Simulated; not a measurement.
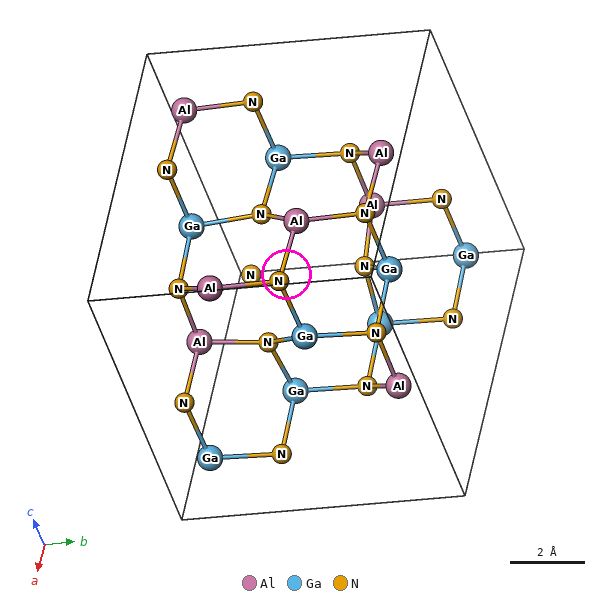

An orthographic ball-and-stick view of the structure, from a general direction. One supercell is framed, with atoms on its boundary repeated. The host is AlGaN$_{2}$, in a cell of 32 sites, and the cell is neutral. A ring marks the defect's site.

What imperfection does the supercell contain?

Answer. An aluminium vacancy. Around the empty site lie four N at about 2.1 Å.

Run with DFT PBE, scalar-relativistic, plane waves, PAW and these settings: plane-wave cutoff 420 eV, a 2×2×2 k-point grid, Gaussian smearing of 0.01 eV, collinear spins.

Does a spin moment come with the defect?

Answer. Yes, 3.0 μB in the cell.

The atoms were relaxed in the host's cell with DFT PBE, scalar-relativistic, plane waves, PAW.

Run time: the PBE relaxation behind this (31 atoms in its input) took 73 s of wall time on 4 threads of Intel Xeon at 2.5 GHz (Skylake/Cascade Lake), with a peak memory of 1.3 GiB. The machine was shared, so the time is rough. The program was a development build.
